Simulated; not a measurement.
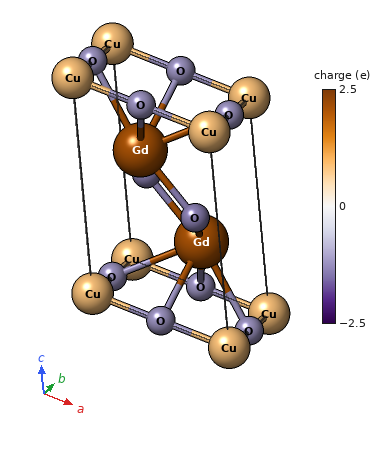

The crystal in a ball-and-stick representation, seen slightly off an axis. The lines enclose the cell (the run's own, in a reduced setting); boundary atoms appear with their images. The atoms of this Gd$_{2}$CuO$_{4}$ cell are coloured by their Bader charge.

Method used: unnamed code, DFT, PAW plane waves, PBE+U. It ran with wavefunction cutoff 420 eV, k-points about 0.38 Å⁻¹ apart, Methfessel-Paxton smearing of 0.27 eV, U = 5.25 eV and J = 0.47 eV on Cu d, U = 3.05 eV and J = 0.59 eV on Gd f, collinear spins. The state is antiferromagnetic.

Who donates electrons here and who accepts them?

Most positive: Gd; most negative: O. Charges: about Gd +2.1 e; Cu +0.9 e; O -1.3 to -1.2 e.

The picture shows a structure as deposited in the Crystallography Open Database, scaled to 104.2 % of the listed volume; the geometry isn't optimised. It went into a calculation with the program.

The run behind this (7 atoms in its input) took 2.3 min (wall time) on one thread (processor not recorded). The program was a development build.
